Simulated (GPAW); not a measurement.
# LiO (Pm-3m) in GPAW: single point with PBE

Aim: the single point of LiO with PBE.

Program: GPAW 26.7.0. These are calculated values, not measurements. Logs are shortened: lines on timing, memory, paths and dates and some standing lists are left out, and cuts for length are marked. The log counts tension as positive stress, the text compression.

**1. The crystal as given**

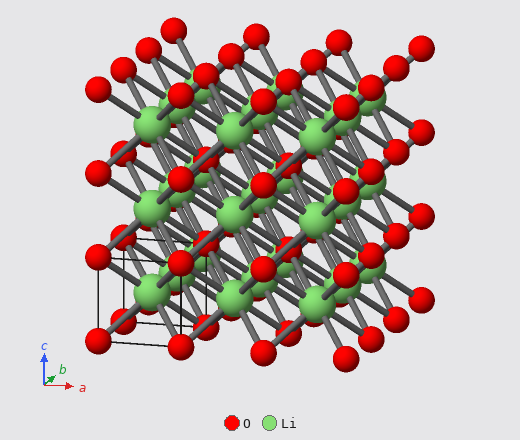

The structure, seen slightly off an axis (oxygen red, lithium green).

The cell comes from a database or a generator and needn't be the stable form of this composition.

**2. Single point, PBE**

Input file run.py:

```python
from ase.io import read
from gpaw import PW
from gpaw.dft import DFT

atoms = read('LiO.xyz')

dft = DFT(atoms,
          mode=PW(800),
          xc='PBE',
          kpts={'size': (10, 10, 10), 'gamma': True},
          occupations={'name': 'fermi-dirac', 'width': 0.05},
          nbands=11,
          convergence={'density': 1e-05, 'energy': 1e-05},
          maxiter=150,
          txt='gpaw.txt')
print(f'Energy: {dft.calculate_energy():.6f} eV')
print('Forces (eV/A):')
print(dft.calculate_forces().round(4))
print('Stress (eV/A^3):', dft.calculate_stress().round(6))
dft.write_gpw_file('gs.gpw')
```

Input file LiO.xyz:

```xyz
2
Lattice="2.5381210000 0.0000000000 0.0000000000 0.0000000000 2.5381210000 0.0000000000 0.0000000000 0.0000000000 2.5381210000" Properties=species:S:1:pos:R:3 pbc="T T T"
O      0.0000000000      0.0000000000      0.0000000000
Li     1.2690605000      1.2690605000      1.2690605000
```

Potentials or basis: GPAW PAW data sets (gpaw-data 1.2.1), pw.

Launch:

```
OMP_NUM_THREADS=1 python run.py
```

gpaw.txt:

```text
Diagonalizing LCAO Hamiltonian
Converting LCAO to pw mode
   .-----.
  /|     |
 * |     |
 | .-Li--.
 |/     /
 O-----*

Atoms  # Å, Bohr magnetons
|   | symbol |        x |        y |        z |    initial magnetic moments |
|---|--------|----------|----------|----------|-----------------------------|
| 0 |      O | 0.000000 | 0.000000 | 0.000000 | ( 0.0000,  0.0000,  0.0000) |
| 1 |     Li | 1.269060 | 1.269060 | 1.269060 | ( 0.0000,  0.0000,  0.0000) |

Unit cell  # Å
| periodic |        x |        y |        z |  lengths |    angles |
|----------|----------|----------|----------|----------|-----------|
|      yes | 2.538121 | 0.000000 | 0.000000 | 2.538121 | 90.000000 |
|      yes | 0.000000 | 2.538121 | 0.000000 | 2.538121 | 90.000000 |
|      yes | 0.000000 | 0.000000 | 2.538121 | 2.538121 | 90.000000 |

Number of symmetries: 48
Symmetry operations  # r_c * U_cc + t_c -> r_c
|    | kind |            matrix            |
|----|------|------------------------------|
|  0 |  E   |  1, 0, 0,  0, 1, 0,  0, 0, 1 |
|  1 |  σ   |  1, 0, 0,  0, 1, 0,  0, 0,-1 |
|  2 |  σ   |  1, 0, 0,  0, 0, 1,  0, 1, 0 |
|  3 |  C4  |  1, 0, 0,  0, 0, 1,  0,-1, 0 |
|  4 |  C4  |  1, 0, 0,  0, 0,-1,  0, 1, 0 |
|  5 |  σ   |  1, 0, 0,  0, 0,-1,  0,-1, 0 |
|  6 |  σ   |  1, 0, 0,  0,-1, 0,  0, 0, 1 |
|  7 |  C2  |  1, 0, 0,  0,-1, 0,  0, 0,-1 |
|  8 |  σ   |  0, 1, 0,  1, 0, 0,  0, 0, 1 |
|  9 |  C2  |  0, 1, 0,  1, 0, 0,  0, 0,-1 |
| 10 |  C3  |  0, 1, 0,  0, 0, 1,  1, 0, 0 |
| 11 |  S6  |  0, 1, 0,  0, 0, 1, -1, 0, 0 |
| 12 |  S6  |  0, 1, 0,  0, 0,-1,  1, 0, 0 |
| 13 |  C3  |  0, 1, 0,  0, 0,-1, -1, 0, 0 |
| 14 |  C4  |  0, 1, 0, -1, 0, 0,  0, 0, 1 |
| 15 |  S4  |  0, 1, 0, -1, 0, 0,  0, 0,-1 |
| 16 |  C3  |  0, 0, 1,  1, 0, 0,  0, 1, 0 |
| 17 |  S6  |  0, 0, 1,  1, 0, 0,  0,-1, 0 |
| 18 |  σ   |  0, 0, 1,  0, 1, 0,  1, 0, 0 |
| 19 |  C4  |  0, 0, 1,  0, 1, 0, -1, 0, 0 |
| 20 |  C2  |  0, 0, 1,  0,-1, 0,  1, 0, 0 |
| 21 |  S4  |  0, 0, 1,  0,-1, 0, -1, 0, 0 |
| 22 |  S6  |  0, 0, 1, -1, 0, 0,  0, 1, 0 |
| 23 |  C3  |  0, 0, 1, -1, 0, 0,  0,-1, 0 |
| 24 |  S6  |  0, 0,-1,  1, 0, 0,  0, 1, 0 |
| 25 |  C3  |  0, 0,-1,  1, 0, 0,  0,-1, 0 |
| 26 |  C4  |  0, 0,-1,  0, 1, 0,  1, 0, 0 |
| 27 |  σ   |  0, 0,-1,  0, 1, 0, -1, 0, 0 |
| 28 |  S4  |  0, 0,-1,  0,-1, 0,  1, 0, 0 |
| 29 |  C2  |  0, 0,-1,  0,-1, 0, -1, 0, 0 |
| 30 |  C3  |  0, 0,-1, -1, 0, 0,  0, 1, 0 |
| 31 |  S6  |  0, 0,-1, -1, 0, 0,  0,-1, 0 |
| 32 |  C4  |  0,-1, 0,  1, 0, 0,  0, 0, 1 |
| 33 |  S4  |  0,-1, 0,  1, 0, 0,  0, 0,-1 |
| 34 |  S6  |  0,-1, 0,  0, 0, 1,  1, 0, 0 |
| 35 |  C3  |  0,-1, 0,  0, 0, 1, -1, 0, 0 |
| 36 |  C3  |  0,-1, 0,  0, 0,-1,  1, 0, 0 |
| 37 |  S6  |  0,-1, 0,  0, 0,-1, -1, 0, 0 |
| 38 |  σ   |  0,-1, 0, -1, 0, 0,  0, 0, 1 |
| 39 |  C2  |  0,-1, 0, -1, 0, 0,  0, 0,-1 |
| 40 |  σ   | -1, 0, 0,  0, 1, 0,  0, 0, 1 |
| 41 |  C2  | -1, 0, 0,  0, 1, 0,  0, 0,-1 |
| 42 |  C2  | -1, 0, 0,  0, 0, 1,  0, 1, 0 |
| 43 |  S4  | -1, 0, 0,  0, 0, 1,  0,-1, 0 |
| 44 |  S4  | -1, 0, 0,  0, 0,-1,  0, 1, 0 |
| 45 |  C2  | -1, 0, 0,  0, 0,-1,  0,-1, 0 |
| 46 |  C2  | -1, 0, 0,  0,-1, 0,  0, 0, 1 |
| 47 |  i   | -1, 0, 0,  0,-1, 0,  0, 0,-1 |

BZ-sampling:
  Number of BZ points: 1000
  Number of IBZ points: 56

  Monkhorst-Pack size: [10, 10, 10]
  Monkhorst-Pack shift: [0.05, 0.05, 0.05]

K-points  # in reciprocal-cell coordinates
|     |                                coordinates |     weight |
|-----|--------------------------------------------|------------|
|   0 | (  0.00000000,   0.00000000,   0.00000000) | 0.00100000 |
|   1 | (  0.10000000,   0.00000000,   0.00000000) | 0.00600000 |
|   2 | (  0.10000000,   0.10000000,   0.00000000) | 0.01200000 |
|   3 | (  0.10000000,   0.10000000,   0.10000000) | 0.00800000 |
|   4 | (  0.20000000,   0.00000000,   0.00000000) | 0.00600000 |
|   5 | (  0.20000000,   0.10000000,   0.00000000) | 0.02400000 |
|   6 | (  0.20000000,   0.10000000,   0.10000000) | 0.02400000 |
|   7 | (  0.20000000,   0.20000000,   0.00000000) | 0.01200000 |
|   8 | (  0.20000000,   0.20000000,   0.10000000) | 0.02400000 |
|   9 | (  0.20000000,   0.20000000,   0.20000000) | 0.00800000 |
| ... |                                            |            |
|  55 | (  0.50000000,   0.50000000,   0.50000000) | 0.00100000 |

Plane wave coefficients: 862
Cutoff: 800.0 eV

Spin-components: 1 (collinear spins)
Bands:           11
Projectors:      8
Spin-degeneracy: 2
Datatype:        complex128

Parallelization:
  kpt:    1
  domain: 1
  band:   1

Density:
  Valence electrons: 7.0
  Components: 1
  Grid points: [18 18 18]
  Charge: 0.0  # |e|

Potential:
  Grid points: [18 18 18]

species:
  O:
    name:    Oxygen
    Z:       8.0
    valence: 6
    core:    2
    charge:  0.0  # [|e|]
    compensation charges:
      type: gauss
      rc: 0.21  # [Å]
      lmax: 2
    cutoffs:
      filter: 1.17  # [Å]
      core: 0.83  # [Å]
    projectors
    | kind |    occ | energy [eV] | rcut [Å] |
    |------|--------|-------------|----------|
    |   2s |  2.000 |     -23.961 |    0.688 |
    |   2p |  4.000 |      -9.029 |    0.598 |
    |    s |        |       3.251 |    0.688 |
    |    p |        |      18.182 |    0.598 |
    |    d |        |       0.000 |    0.619 |

    Using partial waves for O as LCAO basis

  Li:
    name:    Lithium
    Z:       3.0
    valence: 1
    core:    2
    charge:  0.0  # [|e|]
    compensation charges:
      type: gauss
      rc: 0.33  # [Å]
      lmax: 2
    cutoffs:
      filter: 1.91  # [Å]
      core: 2.55  # [Å]
    projectors
    | kind |    occ | energy [eV] | rcut [Å] |
    |------|--------|-------------|----------|
    |   2s |  1.000 |      -2.874 |    1.058 |
    |   2p |  0.000 |      -1.090 |    1.058 |
    |    s |        |      24.337 |    1.058 |

    Using partial waves for Li as LCAO basis

Reference energy: -2243.640121  # eV

eigensolver:
  PPCG
  Converge bands: occupied
  niter=2

density mixing:
  MSR1-Mixer
  Pratt-step length: 0.05
  Maximum mixing coefficient: 0.75
  Old densities: 10
  SVD Regularization: 0.005
  Good broyden scale: 1.0
  Trust region scale: 1.0
  Backstep threshold: 4.0
  History deletion threshold: 6.0
  Fourier metric: weight=20.0, sigma=0.015

occupation numbers:
  Fermi-Dirac:
    width: 0.0500  # eV

poisson solver:
  ecut: 6400.0  # eV

xc functional:
  name: PBE with 2 nearest neighbor stencil

convergence criteria:
- Maximum integral of absolute [dens]ity change: 1e-05 electrons / valence electron
- Maximum [total energy] change in last 3 cyles: 1e-05 eV / valence electron
- Maximum integral of absolute [eigenst]ate change: 4e-08 eV^2 / valence electron
maximum number of iterations: 150

SCF iterations
|iter     | |      energy | eigst |  dens |
|---------|-|-------------|-------|-------|
|iter:   1| |   -9.037489 | -0.10 |       |
|iter:   2| |   -9.024253 | -3.03 | -1.27 |
|iter:   3| |   -8.978416 | -2.58 | -1.31 |
|iter:   4| |   -8.980484 | -4.08 | -1.72 |
|iter:   5| |   -8.981186 | -4.19 | -2.12 |
|iter:   6| |   -8.981184 | -6.89 | -3.45 |
|iter:   7| |   -8.981184c| -7.38 | -3.83 |
|iter:   8| |   -8.981184c| -8.43c| -5.07c|
SCF steps: 8
Energy contributions relative to reference atoms: (reference = -2243.640121)

Energy contributions:
  Kinetic:           8.947020
  Coulomb:          -9.393127
  Zero:              0.225463
  External:          0.000000
  Xc:               -8.753411
  Entropy:          -0.014260
  Spinorbit:         0.000000
  ----------------------------
  Free energy:      -8.988314
  Extrapolated:     -8.981184

Forces  # eV/Ang
|        x |        y |        z |
|----------|----------|----------|
| -0.00000 | -0.00000 | -0.00000 |  # O    0
|  0.00000 |  0.00000 |  0.00000 |  # Li   1

Stress tensor  # eV/Ang^3
|        x |        y |        z |
|----------|----------|----------|
| 0.020090 | 0.000000 | 0.000000 |
| 0.000000 | 0.020090 | 0.000000 |
| 0.000000 | 0.000000 | 0.020090 |

Writing to gs.gpw (mode='')

  __  _  _
 | _ |_)|_||  |
 |__||  | ||/\| - 26.7.0

Input parameters:
  mode=PW(ecut=800.0),
  convergence={'density': 1e-05, 'energy': 1e-05},
  kpts=MonkhorstPack(size=(10, 10, 10), gamma=True),
  maxiter=150,
  nbands=11,
  occupations=Occupations(name='fermi-dirac', width=0.05),
  xc=XC(name='PBE')
# Writing to gs.gpw (mode='')
```

It took 11 s on 1 thread of Arm Neoverse V1, shared host; peak memory 0.14 GiB.

Results:

* Free energy: -8.9883 eV
* Pressure: -3.2 GPa
* Band gap on the k mesh: none (metal or under the smearing width)

Caveat: an odd number of electrons without spin polarisation forces a metal; a magnetic or distorted state may lie lower.

**3. The reference run**

An earlier run on the cell as given: functional PBE; potentials or basis GPAW PAW data sets (gpaw-data 1.2.1); cutoff 800 eV; basis pw; k mesh 10 × 10 × 10; occupations fermi-dirac, width 0.05 eV; no spin polarisation.

* Pressure: -3.2 GPa
* Band gap on the k mesh: none (metal or under the smearing width)
